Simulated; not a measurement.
Consider B9N.

Input file:

```
crystal:
  lattice:
    - [-7.029562, 7.029562, 4.38533]
    - [7.029562, -7.029562, 4.38533]
    - [7.029562, 7.029562, -4.38533]
  atoms:
    - { symbol: B, position: [0.0, 0.557441, 0.557441] }
    - { symbol: B, position: [0.0, 0.442559, 0.442559] }
    - { symbol: B, position: [0.442559, 0.0, 0.442559] }
    - { symbol: B, position: [0.557441, 0.0, 0.557441] }
    - { symbol: B, position: [0.658226, 0.158226, 0.5] }
    - { symbol: B, position: [0.341774, 0.841774, 0.5] }
    - { symbol: B, position: [0.841774, 0.341774, 0.5] }
    - { symbol: B, position: [0.158226, 0.658226, 0.5] }
    - { symbol: B, position: [0.0, 0.0, 0.0], spin: -0.83 }
    - { symbol: "N", position: [0.5, 0.5, 0.0], spin: 3.2 }
basis:
  ecutwfc: 420
kpoints:
  mp_grid: { grid: [6, 6, 6] }
hamiltonian:
  xc: pbe
  dispersion: d3bj
scf:
  occupations: { method: gaussian, width: 0.01 }
output:
  forces: true
  stress: true
  eigenvalues: true
  populations: true
  write_density: true
  write_potential: true
  elf: true
  volumetric_format: npy
magnetization:
  spin_polarized: true
relax:
  adjacent_minimum: "off"
  f_tol: 0.005
  max_steps: 80
  cell: { stress_tol: 0.05 }
```

Launched as:

```sh
dft run input.yaml --threads 2 --pin off --max-ram 5120MiB --backend cpu --events-out ev --progress --plain --runs-dir out
```

Below, planes, directions and counts refer to the conventional cell (a = 13.79 Å, b = 13.79 Å, c = 8.75 Å, α = 90.00°, β = 90.00°, γ = 90.00°).

The fields are those of the run's last geometry, not of the input's.

Space group I4/mmm; a cell that goes back to a database of computed crystals (as listed there, or changed since), not necessarily the ambient phase; spin-polarised.

All numbers below come from an electronic-structure code, DFT PBE+D3(BJ), scalar-relativistic, plane waves, PAW.

**What can the converged valence pseudo-density, electron localisation function and spin density tell about the bonding?**

B–B (1.60 Å): ρ at the midpoint is about 1.1 e/Å³; the ELF peaks at about 0.90 between the atoms.
B–N (4.38 Å): ρ is about 0.01 e/Å³ halfway; the ELF peaks at about 1 in the valence shell of B, 1.1 Å from its nucleus, and drops to about 0.05 between the two atoms.
The largest spin moments sit on B: −0.8 μB (×2); N: +2.9 μB (×2) in one cell of 20 atoms: ferrimagnetic (opposed moments on unlike sites) in this solution. The cell of the calculation (10 atoms) carries 2.0 μB of net spin moment.

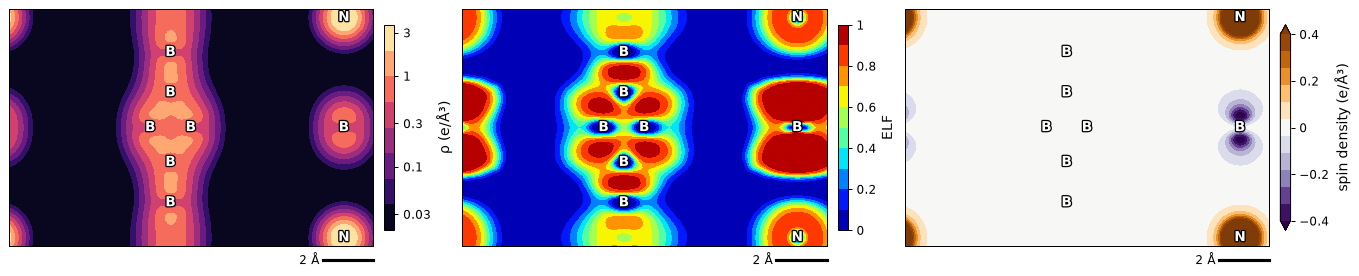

Computed valence pseudo-density, electron localisation function and spin density on the (010) plane of the conventional cell, in this order. Atoms just off the plane (B, 0.8 Å away) can leave unmarked features too.
